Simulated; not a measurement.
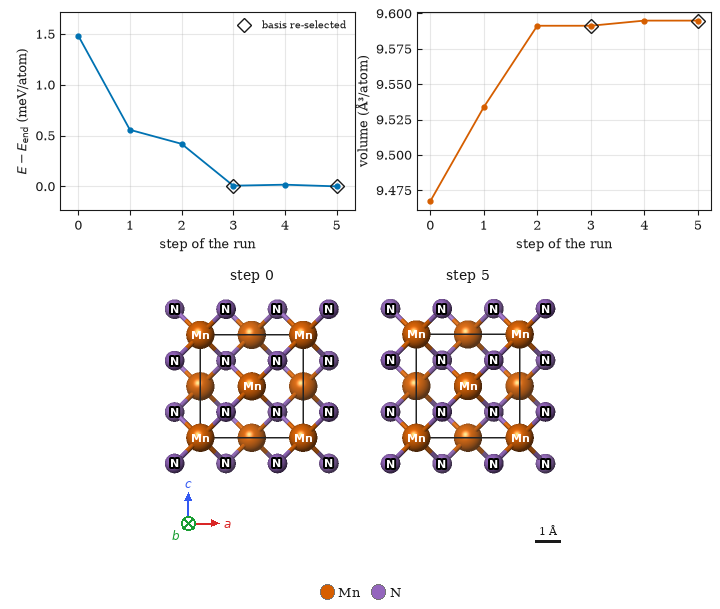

First and last geometry of a relaxation of crystalline MnN (set up in F-43m), with the history of the run. Style: ball-and-stick. Shown: the conventional cell (4 times the calculation's cell), along the b axis. Lengths and directions refer to the drawn axes.

The calculation used an electronic-structure code, DFT PBE, scalar-relativistic, plane waves, PAW.

Input file:
```yaml
crystal:
  lattice:
    - [0.0, 2.11546898, 2.11546898]
    - [2.11546898, 0.0, 2.11546898]
    - [2.11546898, 2.11546898, 0.0]
  atoms:
    - { symbol: Mn, position: [0.0, 0.0, 0.0] }
    - { symbol: "N", position: [0.25, 0.25, 0.25] }
basis:
  ecutwfc: 420
kpoints:
  mp_grid: { grid: [22, 22, 22] }
hamiltonian:
  xc: pbe
scf:
  occupations: { method: gaussian, width: 0.1 }
output:
  forces: true
  stress: true
  eigenvalues: true
relax:
  adjacent_minimum: "off"
  f_tol: 0.01
  max_steps: 80
  cell: { stress_tol: 0.05 }
```

Command:
```bash
dft run input.yaml --threads 1 --pin off --max-ram 2048MiB --backend cpu --events-out ev --progress --plain --runs-dir out
```

Read the history and describe the run.

Answer. It converged. After 3 accepted moves (5 points after the start) the energy has fallen by 1.5 meV per atom. All forces vanish by symmetry, so only the cell relaxes. The pressure goes from 3.74 to 0.00 GPa. At 2 points the geometry stayed and the basis and grid were re-selected for the new cell (energy shift of 0.4 meV per atom at most each time). The atoms keep their places relative to the cell (all moves are under 0.005 Å). The drawn cell changes as follows: a = b = c 4.231 → 4.250 Å (+0.4 %); the volume changes by +1.3 %. Near-neighbour distances that change, for instance: Mn1–N2 1.832 → 1.840 Å. The space group stays F-43m (No. 216). Cost: 69 s on 1 thread of Arm Neoverse V1 (shared host), peak memory 0.41 GiB.
